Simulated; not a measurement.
A periodic structure is given below.

```
P
1.0
     3.54712    0.00000    0.00000
     0.00000   37.66473    0.00000
     0.00000    0.00000    4.25943
P
4
Direct
  0.00000 0.46969 0.58262
  0.00000 0.53031 0.41738
  0.50000 0.53031 0.08262
  0.50000 0.46969 0.91738
```

Q: What crystal do these data define?

A: The element is phosphorus. The cell holds four atoms. P is coordinated by three P in a trigonal pyramidal arrangement at 2.28 to 2.39 Å. The contacts within bonding distance build P layers parallel to (010).

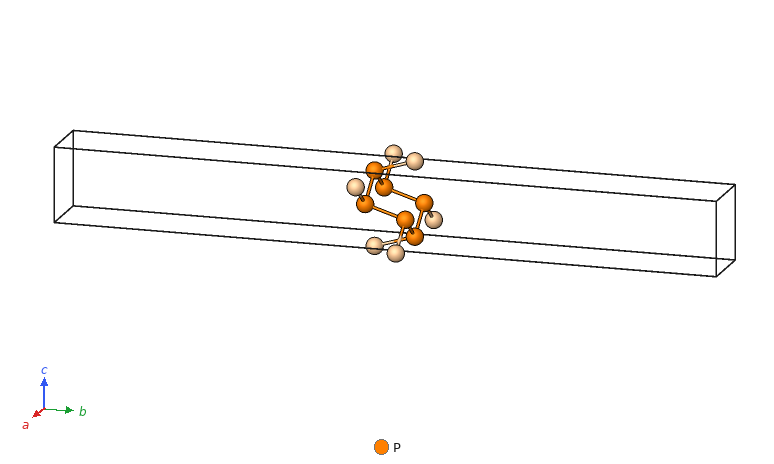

Drawn in the ball-and-stick manner and seen slightly off an axis. The edges of the simulation cell are marked. Neighbours across the faces are drawn wherever a bond reaches them, in fainter colours.

The initial geometry was a structure listed in the Materials Project. The cell was then strained or its atoms displaced on purpose. An electronic-structure calculation with the program was run on it.

At this level of theory the run's own cell isn't at rest (forces up to 1.1 eV/Å), so its distances can differ from those at equilibrium, the more so the softer the solid.

The PBEsol single point behind this (4 atoms in its input) took 5.9 s on 2 threads of AMD EPYC 7R43 (Zen 3), with a peak memory of 0.73 GiB. Command: `dft run input.yaml --threads 2 --pin off --max-ram 5120MiB --backend cpu --events-out ev --progress --plain --runs-dir out`. The host was shared with other jobs. The program was a development build.
